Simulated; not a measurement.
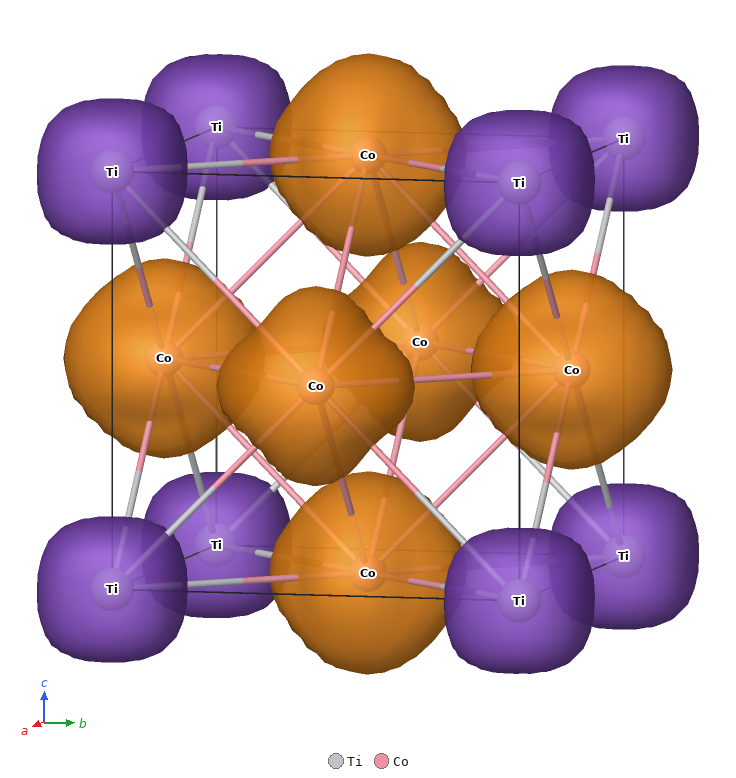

TiCo3. Isosurfaces of the spin density (up minus down) at +0.08 (orange) and −0.08 e/Å³ (purple), seen slightly off an axis. Sticks mark near contacts.

Space group Pm-3m; computed pressure about −10 GPa in this cell; spin-polarised.

The calculation used DFT PBEsol, scalar-relativistic, plane waves, PAW.

In a PAW calculation such maps are meaningful between the atoms, not at the nuclei.

```
Ti Co
1.0
     3.61400    0.00000    0.00000
     0.00000    3.61400    0.00000
     0.00000    0.00000    3.61400
Ti Co
1 3
Direct
  0.00000 0.00000 0.00000
  0.00000 0.50000 0.50000
  0.50000 0.00000 0.50000
  0.50000 0.50000 0.00000
```

> Describe the spin distribution.

The largest spin moments sit on Ti: −0.4 μB; Co: +1.1 μB (×3) in one cell of 4 atoms: ferrimagnetic (opposed moments on unlike sites) in this solution. The cell of the calculation (4 atoms) carries 2.7 μB of net spin moment.

The PBEsol single point behind this (4 atoms in its input) took 45 s (wall time) on one thread of Intel Xeon 6975P-C (Granite Rapids), with a peak memory of 0.88 GiB. The host was shared with other jobs. The program was a development build.
